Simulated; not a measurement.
```yaml
crystal:
  lattice:
    - [2.77893, 0.00000, 0.00000]
    - [0.00000, 2.77893, 0.00000]
    - [0.00000, 0.00000, 3.56000]
  atoms:
    - { symbol: Mn, position: [0.00000, 0.00000, 0.00000] }
    - { symbol: Rh, position: [0.50000, 0.50000, 0.50000] }
```

Space group P4/mmm; computed pressure about −17 GPa in this cell; spin-polarised.

Level of theory: DFT, LDA, PAW with the program's default frozen-core files, scalar-relativistic.

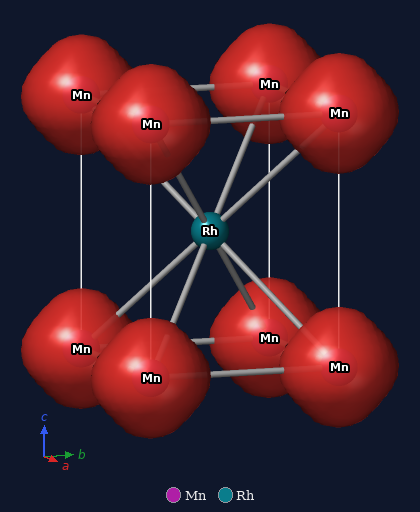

MnRh. Isosurfaces of the spin density at +0.3 (red) and −0.3 e/Å³ (blue), seen slightly off an axis. Sticks mark near contacts.

Where is the spin, and how is it ordered?

The spin density sits on Mn: +3.0 μB in one cell of 2 atoms, with smaller moments on other sites: Rh (up to +0.05 μB): parallel moments, as they must be, since the calculation's own cell holds one magnetic site. The cell of the calculation (2 atoms) carries 3.1 μB of net spin moment. Only one sign reaches the isovalue.

Cost: a run of the calculation behind this (2 atoms in its input) took 9.8 s (wall time) on 2 threads of Intel Xeon Platinum 8259CL (Skylake/Cascade Lake), with a peak memory of 0.47 GiB. The host was shared with other jobs. The program was a development build.
